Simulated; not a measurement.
# Run report: BN, single-point calculation

The run: single-point calculation of BN (Cm, 4 atoms in the cell). Method and program: DFT PBE+D3(BJ), scalar-relativistic, plane waves, PAW, no spin polarisation.

The structure derives from an entry of the Crystallography Open Database. Figures and captions count atoms from 1; the log counts them from 0 in places.

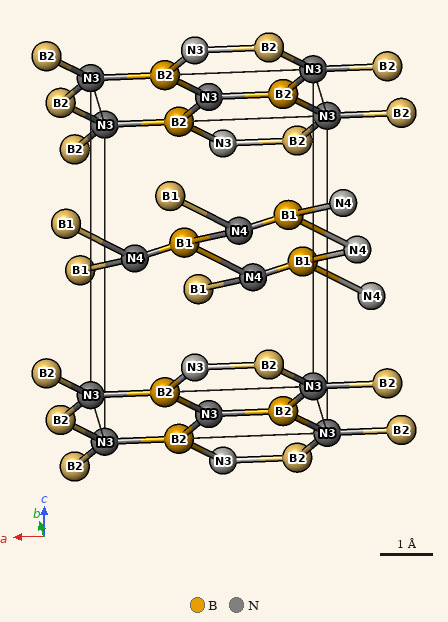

*The structure as given in the input (ball-and-stick view of the cell 2 times as large as that of the calculation, set on its symmetry axes, seen at an oblique angle; neighbours outside the cell are drawn fainter; atoms are numbered from 1 in the order of the input).*

Near neighbours in the crystal (not all of them lie inside the picture): B has 3 N at 1.01 to 1.76 Å; N has 3 B at 1.01 to 1.76 Å.

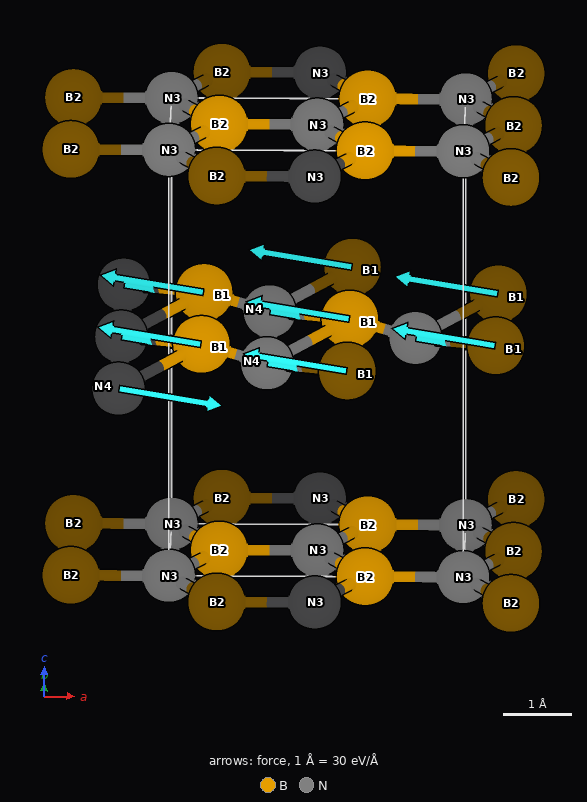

*Forces on the atoms as teal arrows (ball-and-stick view of the cell 2 times as large as that of the calculation, set on its symmetry axes, seen at an oblique angle; neighbours outside the cell are drawn fainter; atoms are numbered from 1 in the order of the input); the smallest are left out.*

The largest act on N4 (47.15 eV/Å); B1 (47.15 eV/Å). The geometry is not a stationary point of this energy.

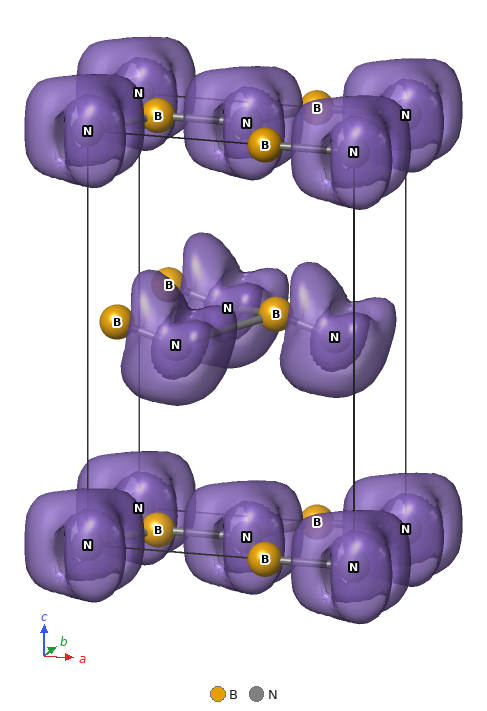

*Isosurface of the electron localisation function at 0.75 (purple), seen slightly off an axis. Only the valence region is drawn (cores and ρ < 0.01 e/Å³ removed). Sticks mark near contacts. The outline is the cell set on symmetry axes.*

Values along some short contacts: B–N (1.01 Å): the ELF peaks at about 0.85 between the atoms (inside overlapping PAW spheres, so only a guide) (a shared but strongly polarised pair). In a PAW calculation such maps are meaningful between the atoms, not at the nuclei.

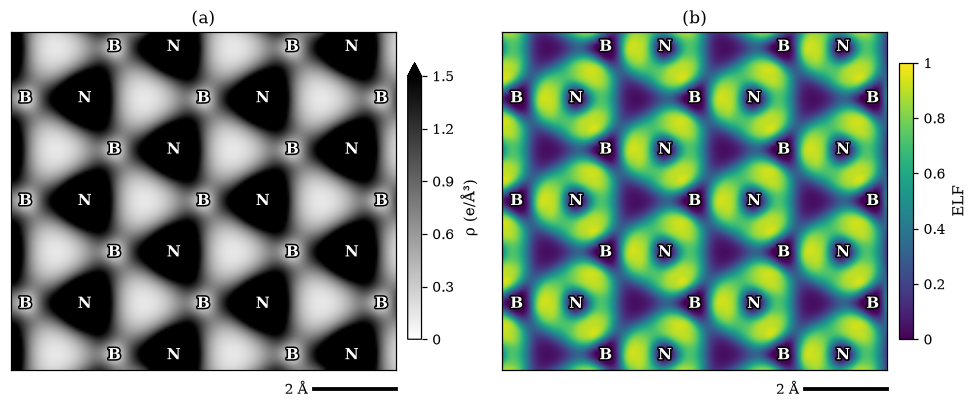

*(a) valence electron density; (b) ELF on the (001) plane of the conventional cell.*

The section cuts through B and N sites. Away from the nuclei the density in this plane falls to 0.14 e/Å³ at its lowest.

These pictures come from the run below.

Input file:
```yaml
crystal:
  lattice:
    - [2.5061233057, 0.0, 0.0]
    - [-1.2530616528, 2.1703664477, 0.0]
    - [0.0, 0.0, 6.597357142]
  atoms:
    - { symbol: B, position: [-0.1105804046, -0.2211608093, 0.4563461559] }
    - { symbol: B, position: [0.3333333333, 0.6666666667, 0.0] }
    - { symbol: "N", position: [0.0, 0.0, 0.0] }
    - { symbol: "N", position: [0.6666666667, 0.3333333333, 0.5] }
basis:
  ecutwfc: 420
kpoints:
  mp_grid: { grid: [12, 12, 4] }
hamiltonian:
  xc: pbe
  dispersion: d3bj
scf:
  occupations: { method: gaussian, width: 0.05 }
output:
  forces: true
  stress: true
  eigenvalues: true
  write_density: true
  write_potential: true
  elf: true
  volumetric_format: npy
```

Command:
```bash
dft run input.yaml --threads 2 --pin off --max-ram 4096MiB --backend cpu --events-out ev --progress --plain --runs-dir out
```

The program's output:
```
Engine: dft, aarch64-unknown-linux-gnu
Pseudopotentials: kind: paw
Pseudopotential: B, paw, valence charge 3, recommended cutoff 420 eV (normal), B.paw
Pseudopotential: N, paw, valence charge 5, recommended cutoff 420 eV (normal), N.paw
Functional definition: PBE
  parameter kappa = 0.804
  parameter beta = 0.06672455060314922
  exchange = pbe_x(kappa = kappa, mu = beta*pi^2/3)
  correlation = pbe_c(beta = beta)
Crystal: 4 atoms, lattice volume = 35.884 Å³
Basis set: ecut = 420 eV, 713 PW (Γ), exchange–correlation on 36×36×90 points (8 copies of the dense FFT grid, shifted against one another)
Bands: 12, of which v1, the nominal top of the filled ones, is band 8 counted from 1 (7 counted from 0)
Symmetry: 2 space group operations
Space group: Cm (ITA 8), of the structure as read, at distance tolerance 3.3e-5 Å
k-points: 164 of 576 (time reversal used)
Non-local potential: B, projectors of the file, l = 0: 2, l = 1: 2, l = 2: 1
Non-local potential: N, projectors of the file, l = 0: 2, l = 1: 2, l = 2: 1
PAW form: soft (Blöchl's): semilocal exchange-correlation on the pseudo side does not see the compensation charge
PAW one-centre angular grid: B, 110 points (default); XC on 64 Gauss nodes
PAW one-centre angular grid: N, 110 points (default); XC on 64 Gauss nodes
Initial density: superposition of atomic densities (neutral atoms: chi_scale 0, normalization atom), corrected by the library's trained network
Initial wavefunctions: pseudopotential atomic-orbital guess
Functional: x = pbe(κ = 0.804, μ = 0.2195149727645171), c = pbe(β = 0.06672455060314922)
SCF iter   1: F=—  HF=-1077.273354 eV  |F-HF|=—  |Δ(HF+E_count)|=         —  Δρ=1.08e-2  dr2=3.29e-2  ethr=1.77e-3  ⟨swp⟩=6.6  Hψ=12220  notcnv=0
preconditioner: auto → none  [insulator: Δε(μ)=2.263 eV  Ē_g=15.100 eV  σ=0.050 eV  W_gap=1.00  n_scr=4 (ndim 8)  ℏωp=24.8 eV  f_vac=0.017  D(μ)=0.00/eV (n_scr^D=0)  ε∞_Penn≈3.7]
SCF iter   2: F=—  HF=-1077.267698 eV  |F-HF|=—  |Δ(HF+E_count)|=   5.66e-3  Δρ=4.64e-3  dr2=4.12e-3  ethr=2.06e-4  ⟨swp⟩=2.7  Hψ=4792  notcnv=0
SCF iter   3: F=—  HF=-1077.268182 eV  |F-HF|=—  |Δ(HF+E_count)|=   4.84e-4  Δρ=1.94e-3  dr2=7.34e-4  ethr=2.57e-5  ⟨swp⟩=2.2  Hψ=3204  notcnv=0
SCF iter   4: F=—  HF=-1077.268583 eV  |F-HF|=—  |Δ(HF+E_count)|=   4.01e-4  Δρ=5.31e-4  dr2=1.10e-4  ethr=4.58e-6  ⟨swp⟩=2.4  Hψ=3070  notcnv=0
SCF iter   5: F=—  HF=-1077.268621 eV  |F-HF|=—  |Δ(HF+E_count)|=   3.73e-5  Δρ=2.23e-4  dr2=3.29e-5  ethr=6.88e-7  ⟨swp⟩=2.0  Hψ=2852  notcnv=0
SCF iter   6: F=—  HF=-1077.268606 eV  |F-HF|=—  |Δ(HF+E_count)|=   1.50e-5  Δρ=6.99e-5  dr2=7.33e-7  ethr=2.06e-7  ⟨swp⟩=2.4  Hψ=2778  notcnv=0
SCF iter   7: F=—  HF=-1077.268607 eV  |F-HF|=—  |Δ(HF+E_count)|=   9.03e-7  Δρ=2.44e-5  dr2=1.13e-7  ethr=6.25e-10  ⟨swp⟩=10.2  Hψ=14732  notcnv=0
SCF iter   8: F=-1077.268607 eV  HF=-1077.268607 eV  |F-HF|=4.11e-9  |Δ(HF+E_count)|=   7.37e-8  Δρ=3.48e-6  dr2=1.89e-9  ethr=6.25e-10  ⟨swp⟩=8.9  Hψ=13171  notcnv=0
SCF 1 converged in 8 iterations: F = -1077.268607 eV  dr2 = 1.89e-9
  greatest PAW one-centre occupation: 0.838 electrons in one spin orbital (limit 2), on the N atom at site 3 (counted from 0), in its partial waves of l = 0
SCF converged after 8 iterations
Free energy (F): -1077.268607 eV
Harris-Foulkes:  -1077.268607 eV  (|F-HF|=4.11e-9)
Internal energy: -1077.268607 eV  (E = F + TS)
E sigma→0 (E₀):  -1077.268607 eV
Fermi energy:    7.212020 eV
--- Per-component energies (eV) ---
  E_band       = -38.865081
  E_kinetic    = 376.864982
  E_local      = -725.547731  (includes V_loc(G=0)·N_el)
  E_nonlocal   = 124.991007
  E_hartree    = 231.848964
  E_xc         = -185.496310
  E_vxc        = -229.978068  (∫ρ·V_xc dr)
  E_paw        = -416.488095  (= ΣΔE_a)
  E_vpaw       = -48.893299  (= ΣTr[D̂ρ^β])
  E_aug_tail   = 0.000205  (compensation charges beyond the density's cutoff)
  E_ewald      = -482.870452
  E_disp       = -0.571175  (pairwise vdW)
  E_smearing   = -0.000000  (= −TS)
  E_closure    = -0.000000  (closes the sum)
  Σ components = -1077.268607   (vs F -1077.268607, Δ=0.00e0)
--- Forces (eV/Å), atoms counted from 1 ---
  atom   1  B      0.00000000    46.48428078    -7.91690746
  atom   2  B     -0.00000000    -0.00622567    -0.23947255
  atom   3  N      0.00000000     0.00129720     0.20328800
  atom   4  N     -0.00000000   -46.47939043     7.95312888
  max |Σ_I F_I| component: 3.81e-5 eV/Å
--- Stress (GPa, compression-positive) ---
        3.656040       0.000000      -0.000000
        0.000000     171.543081     -59.603505
       -0.000000     -59.603532       9.373849
  P = ⅓ Tr σ = 61.5243 GPa (615.243 kbar)
--- Band table (eV; the first three rows and the last of 164) ---
  k-point 0: bands = ["-13.3563", "-12.4491", "-1.8237", "0.4332", "0.9270", "2.9841", "2.9853", "6.1922", "9.3793", "14.0174", "14.3839", "15.7393"]
  k-point 1: bands = ["-13.3459", "-12.4641", "-1.5974", "0.0533", "0.9699", "2.9847", "2.9859", "6.1929", "9.9358", "13.4912", "14.3839", "15.6328"]
  k-point 2: bands = ["-13.3354", "-12.4796", "-1.2208", "-0.4491", "0.9892", "2.9844", "2.9857", "6.1930", "10.7360", "12.6911", "14.3834", "15.5633"]
  k-point 163: bands = ["-10.3762", "-10.0052", "-3.2725", "-2.4367", "-1.5446", "0.8761", "2.4881", "3.2586", "9.9432", "10.2522", "14.2007", "15.8610"]
```

Results in brief:

```tsv
quantity	value
outcome	converged
space group (tolerance 0.01 Å)	Cm (8)
electrons treated	16
free energy	−1077.2686 eV
Fermi energy	7.212 eV
gap on the k-point mesh	2.04 eV
pressure	61.52 GPa
largest force (length of the vector)	47.155 eV/Å
hardware	2 threads of Arm Neoverse V1, 24 GiB of memory available, shared host
wall time	7 s (CPU time 14 s)
peak memory	0.36 GiB
```
